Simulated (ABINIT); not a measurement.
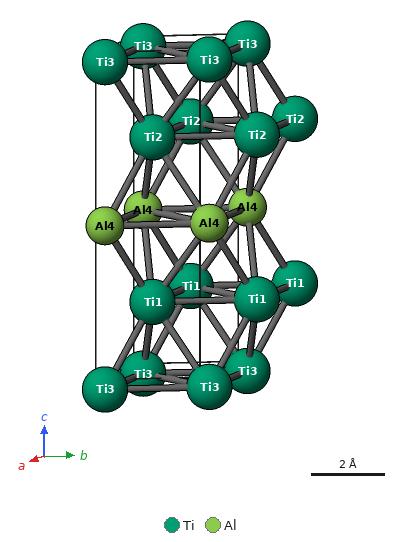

Fig. 1: The structure as given in the input (ball-and-stick view of the cell of the calculation, repeated 2 × 2 × 1, seen slightly off an axis; atoms are numbered from 1 in the order of the input). An atom can appear more than once, as a periodic image. Near neighbours in the periodic cell (some may lie outside the picture): Ti has 3 Al at 2.84 Å and 9 Ti at 2.82 to 2.90 Å; Ti has 12 Ti at 2.82 to 2.90 Å; Al has 6 Al at 2.90 Å and 6 Ti at 2.84 Å.

Ti3Al: phonon calculation (part 1 of 3)

System: Ti3Al (P-6m2, 4 atoms in the cell).
Method: Kohn-Sham DFT of a periodic cell, PBEsol, PseudoDojo NC SR PBEsol v0.4.1 standard, no spin polarisation (ABINIT 10.8.3).

The structure derives from a Materials Project entry.

Log:
```
.Version 10.8.3 of ABINIT
 DATASET    1 : space group P-6 m 2 (#187); Bravais hP (primitive hexag.)
================================================================================
 Values of the parameters that define the memory need for DATASET  1.
     intxc =       0    ionmov =       0      iscf =       7    lmnmax =       6
     lnmax =       6     mgfft =     108  mpssoang =       3    mqgrid =    5025
     natom =       4  nloc_mem =       1    nspden =       1   nspinor =       1
    nsppol =       1      nsym =      12    n1xccc =    2501    ntypat =       2
    occopt =       3   xclevel =       2
       mpw =        5860          nfft =      110592          nkpt =          42
================================================================================
================================================================================

 DATASET    2 : space group P-6 m 2 (#187); Bravais hP (primitive hexag.)
================================================================================
 Values of the parameters that define the memory need for DATASET  2 (RF).
     intxc =       0      iscf =       7    lmnmax =       6     lnmax =       6
     mgfft =     108  mpssoang =       3    mqgrid =    5025     natom =       4
  nloc_mem =       1    nspden =       1   nspinor =       1    nsppol =       1
      nsym =      12    n1xccc =    2501    ntypat =       2    occopt =       3
   xclevel =       2
      nfft =      110592          nkpt =         204
================================================================================
================================================================================

--------------------------------------------------------------------------------
------------- Echo of variables that govern the present computation ------------
--------------------------------------------------------------------------------
 -outvars: echo values of preprocessed input variables --------
            acell      1.8897261259E+00  1.8897261259E+00  1.8897261259E+00 Bohr
              amu      4.78800000E+01  2.69815390E+01
          chkprim           0
      chksymtnons           0
             ecut      4.20000000E+01 Hartree
           ecutsm      5.00000000E-01 Hartree
           getwfk1          0
           getwfk2          1
                       outvar_i_n : Printing only first  50 k-points.
              ixc     -116133
           jdtset        1    2
                       outvar_i_n : Printing only first  50 k-points.
           kptopt1          1
           kptopt2          2
         kptrlatt       10    0    0      0   10    0      0    0    4
          kptrlen      5.48078036E+01
            natom           4
            nband1         28
            nband2         28
           nbdbuf1          4
           nbdbuf2          2
           ndtset           2
            ngfft          32      32     108
             nkpt1         42
             nkpt2        204
            nline1          6
            nline2          4
             nqpt1          0
             nqpt2          1
            nstep          80
             nsym          12
           ntypat           2
                       prtocc : prtvol=0, do not print more k-points.
           occopt           3
        optdriver1          0
        optdriver2          1
           prtden           0
        prtebands           0
           prteig           0
            prtwf1          1
            prtwf2          0
           rfphon1          0
           rfphon2          1
            rprim      2.9003040600E+00  0.0000000000E+00  0.0000000000E+00
                      -1.4501520300E+00  2.5117370000E+00  0.0000000000E+00
                       0.0000000000E+00  0.0000000000E+00  9.1142162800E+00
          spgroup         187
           tolsym      1.00000000E-06
           tolvrs1     1.00000000E-15
           tolvrs2     1.00000000E-08
           tolwfr1     1.00000000E-14
           tolwfr2     0.00000000E+00
           tsmear      7.34986000E-03 Hartree
            typat      1  1  1  2
                       outvars : Printing only first  50 k-points.
           xangst     -5.7997696854E-17  1.6744913333E+00  2.2656661125E+00
                      -5.7997696854E-17  1.6744913333E+00  6.8485501675E+00
                       1.4501520300E+00  8.3724566667E-01  0.0000000000E+00
                       1.4501520300E+00  8.3724566667E-01  4.5571081400E+00
            xcart     -1.0959976299E-16  3.1643300202E+00  4.2814884453E+00
                      -1.0959976299E-16  3.1643300202E+00  1.2941884176E+01
                       2.7403901776E+00  1.5821650101E+00  0.0000000000E+00
                       2.7403901776E+00  1.5821650101E+00  8.6116863107E+00
             xred      3.3333333333E-01  6.6666666667E-01  2.4858595000E-01
                       3.3333333333E-01  6.6666666667E-01  7.5141405000E-01
                       6.6666666667E-01  3.3333333333E-01  0.0000000000E+00
                       6.6666666667E-01  3.3333333333E-01  5.0000000000E-01
            znucl       22.00000   13.00000

================================================================================

 chkinp: Checking input parameters for consistency, jdtset=   1.

 chkinp: Checking input parameters for consistency, jdtset=   2.

================================================================================
== DATASET  1 ==================================================================

--- !DatasetInfo
iteration_state: {dtset: 1, }
dimensions: {natom: 4, nkpt: 42, mband: 28, nsppol: 1, nspinor: 1, nspden: 1, mpw: 5860, }
cutoff_energies: {ecut:  42.0, pawecutdg:  -1.0, }
electrons: {nelect:   3.90000000E+01, charge:   0.00000000E+00, occopt:   3.00000000E+00, tsmear:   7.34986000E-03, }
meta: {optdriver: 0, ionmov: 0, optcell: 0, iscf: 7, paral_kgb: 0, }
...

 Real(R)+Recip(G) space primitive vectors, cartesian coordinates (Bohr,Bohr^-1):
 R(1)=  5.4807804  0.0000000  0.0000000  G(1)=  0.1824558  0.1053409  0.0000000
 R(2)= -2.7403902  4.7464950  0.0000000  G(2)=  0.0000000  0.2106818  0.0000000
 R(3)=  0.0000000  0.0000000 17.2233726  G(3)=  0.0000000  0.0000000  0.0580606
 Unit cell volume ucvol=  4.4805737E+02 bohr^3
 Angles (23,13,12)=  9.00000000E+01  9.00000000E+01  1.20000000E+02 degrees

 getcut: wavevector=  0.0000  0.0000  0.0000  ngfft=  32  32 108
         ecut(hartree)=     42.000   => boxcut(ratio)=   2.00133

--- Pseudopotential description ------------------------------------------------
- pspini: atom type   1  psp file is ./Ti.upf
  22.00000  12.00000  180301                  znucl, zion, pspdat
12 -116133 2 -1 1586                          pspcod,pspxc,lmax,lloc,mmax
     nproj     2     2     2

- pspini: atom type   2  psp file is ./Al.upf
  13.00000   3.00000  180301                  znucl, zion, pspdat
12 -116133 2 -1 1876                          pspcod,pspxc,lmax,lloc,mmax
     nproj     2     2     2

   1.75471523E+03                                ecore*ucvol(ha*bohr**3)
--------------------------------------------------------------------------------

================================================================================

--- !BeginCycle
iteration_state: {dtset: 1, }
solver: {iscf: 7, nstep: 80, nline: 6, wfoptalg: 0, }
tolerances: {tolwfr: 1.00E-14, tolvrs: 1.00E-15, }
...

     iter   Etot(hartree)      deltaE(h)  residm     vres2
 ETOT  1  -180.08719807906    -1.801E+02 6.673E-02 2.908E+03
 ETOT  2  -179.85456359708     2.326E-01 1.812E-03 7.633E+03
 ETOT  3  -179.99708979155    -1.425E-01 8.047E-03 7.176E+03
 ETOT  4  -180.24557878503    -2.485E-01 1.854E-03 1.556E+02
 ETOT  5  -180.25114592238    -5.567E-03 4.210E-04 1.379E+01
 ETOT  6  -180.25168654123    -5.406E-04 2.984E-05 5.865E-01
 ETOT  7  -180.25171022588    -2.368E-05 2.837E-05 9.759E-04
 ETOT  8  -180.25171042234    -1.965E-07 2.612E-06 2.520E-05
 ETOT  9  -180.25171043068    -8.343E-09 2.827E-06 2.379E-05
 ETOT 10  -180.25171043242    -1.734E-09 2.706E-07 6.703E-07
 ETOT 11  -180.25171043267    -2.538E-10 2.914E-07 3.856E-08
 ETOT 12  -180.25171043281    -1.413E-10 2.840E-08 1.663E-09
 ETOT 13  -180.25171043289    -7.702E-11 3.048E-08 1.657E-10
 ETOT 14  -180.25171043293    -4.360E-11 3.005E-09 3.818E-11
 ETOT 15  -180.25171043297    -3.422E-11 3.218E-09 4.137E-12
 ETOT 16  -180.25171043300    -3.300E-11 3.396E-10 4.734E-13
 ETOT 17  -180.25171043302    -1.847E-11 3.419E-10 5.534E-13
 ETOT 18  -180.25171043304    -1.955E-11 3.986E-11 8.077E-14
 ETOT 19  -180.25171043306    -1.958E-11 3.648E-11 8.248E-14
 ETOT 20  -180.25171043308    -1.612E-11 4.689E-12 5.196E-15
 ETOT 21  -180.25171043308    -6.509E-12 3.999E-12 1.159E-14
 ETOT 22  -180.25171043310    -1.927E-11 5.526E-13 1.651E-15
 ETOT 23  -180.25171043311    -9.294E-12 4.682E-13 4.554E-15
 ETOT 24  -180.25171043312    -9.095E-12 6.519E-14 5.251E-15
 ETOT 25  -180.25171043305     6.770E-11 5.490E-14 3.439E-14
 ETOT 26  -180.25171043306    -1.282E-11 9.943E-15 4.236E-14
 ETOT 27  -180.25171043307    -9.095E-12 9.944E-15 8.412E-14
 ETOT 28  -180.25171043308    -6.736E-12 9.946E-15 9.436E-14
 ETOT 29  -180.25171043309    -8.555E-12 9.947E-15 1.146E-13
 ETOT 30  -180.25171043309    -1.279E-12 9.948E-15 1.065E-13
 ETOT 31  -180.25171043309    -4.434E-12 9.950E-15 1.314E-13
 ETOT 32  -180.25171043311    -1.265E-11 9.952E-15 1.357E-13
 ETOT 33  -180.25171043311    -1.364E-12 9.954E-15 7.590E-14
 ETOT 34  -180.25171043312    -7.901E-12 9.956E-15 6.899E-14
 ETOT 35  -180.25171043312    -3.411E-12 9.964E-15 4.859E-14
 ETOT 36  -180.25171043313    -6.992E-12 9.959E-15 1.724E-13
 ETOT 37  -180.25171043313    -1.194E-12 9.965E-15 9.337E-14
 ETOT 38  -180.25171043314    -1.020E-11 9.968E-15 9.046E-15
 ETOT 39  -180.25171043314    -3.979E-13 9.968E-15 8.640E-16

 At SCF step   39  max residual=  9.97E-15 < tolwfr=  1.00E-14 AND vres2   =  8.64E-16 < tolvrs=  1.00E-15 =>converged.

 Cartesian components of stress tensor (hartree/bohr^3)
  sigma(1 1)=  3.33015006E-07  sigma(3 2)=  0.00000000E+00
  sigma(2 2)=  3.32977833E-07  sigma(3 1)=  0.00000000E+00
  sigma(3 3)= -6.04860725E-05  sigma(2 1)=  0.00000000E+00

--- !ResultsGS
iteration_state: {dtset: 1, }
comment   : Summary of ground state results
lattice_vectors:
- [  5.4807804,   0.0000000,   0.0000000, ]
- [ -2.7403902,   4.7464950,   0.0000000, ]
- [  0.0000000,   0.0000000,  17.2233726, ]
lattice_lengths: [   5.48078,    5.48078,   17.22337, ]
lattice_angles: [ 90.000,  90.000, 120.000, ] # degrees, (23, 13, 12)
lattice_volume:   4.4805737E+02
convergence: {deltae: -3.979E-13, res2:  8.640E-16, residm:  9.968E-15, diffor: null, }
etotal    :  -1.80251710E+02
entropy   :   0.00000000E+00
fermie    :   3.47334368E-01
cartesian_stress_tensor: # hartree/bohr^3
- [  3.33015006E-07,   0.00000000E+00,   0.00000000E+00, ]
- [  0.00000000E+00,   3.32977833E-07,   0.00000000E+00, ]
- [  0.00000000E+00,   0.00000000E+00,  -6.04860725E-05, ]
pressure_GPa:   5.8666E-01
xred      :
- [  3.3333E-01,   6.6667E-01,   2.4859E-01, Ti]
- [  3.3333E-01,   6.6667E-01,   7.5141E-01, Ti]
- [  6.6667E-01,   3.3333E-01,   0.0000E+00, Ti]
- [  6.6667E-01,   3.3333E-01,   5.0000E-01, Al]
cartesian_forces: # hartree/bohr
- [ -9.43274223E-27,  -5.44599625E-27,   2.11794262E-03, ]
- [ -9.43274223E-27,  -5.44599625E-27,  -2.11794262E-03, ]
- [  2.20097319E-26,   1.27073246E-26,  -0.00000000E+00, ]
- [ -3.14424741E-27,  -1.81533208E-27,  -0.00000000E+00, ]
force_length_stats: {min:   3.63066417E-27, max:   2.11794262E-03, mean:   1.05897131E-03, }
...

 Integrated electronic density in atomic spheres:
 ------------------------------------------------
 Atom  Sphere_radius  Integrated_density
    1        2.00000          9.52116199
    2        2.00000          9.52116199
    3        2.00000          9.53751682
    4        2.00000          0.91650444
================================================================================

 ----iterations are completed or convergence reached----

 Mean square residual over all n,k,spin=   51.388E-16; max=  99.682E-16
 reduced coordinates (array xred) for    4 atoms
       0.333333333333      0.666666666667      0.248585950000
       0.333333333333      0.666666666667      0.751414050000
       0.666666666667      0.333333333333      0.000000000000
       0.666666666667      0.333333333333      0.500000000000
 rms dE/dt=  1.4892E-02; max dE/dt=  3.6478E-02; dE/dt below (all hartree)
    1       0.000000000000      0.000000000000     -0.036478114925
    2       0.000000000000      0.000000000000      0.036478114925
    3      -0.000000000000      0.000000000000      0.000000000000
    4       0.000000000000      0.000000000000      0.000000000000

 cartesian coordinates (angstrom) at end:
    1     -0.00000000000000     1.67449133333333     2.26566611246927
    2     -0.00000000000000     1.67449133333333     6.84855016753073
    3      1.45015203000000     0.83724566666667     0.00000000000000
    4      1.45015203000000     0.83724566666667     4.55710814000000

 cartesian forces (hartree/bohr) at end:
    1     -0.00000000000000    -0.00000000000000     0.00211794261941
    2     -0.00000000000000    -0.00000000000000    -0.00211794261941
    3      0.00000000000000     0.00000000000000    -0.00000000000000
    4     -0.00000000000000    -0.00000000000000    -0.00000000000000
 frms,max,avg= 8.6464645E-04 2.1179426E-03   0.000E+00  0.000E+00  0.000E+00 h/b
```

Time and hardware: the PBEsol phonon run behind this took 41 min of wall time on 4 MPI ranks of Arm Neoverse V1. The host was shared, so the time is rough.
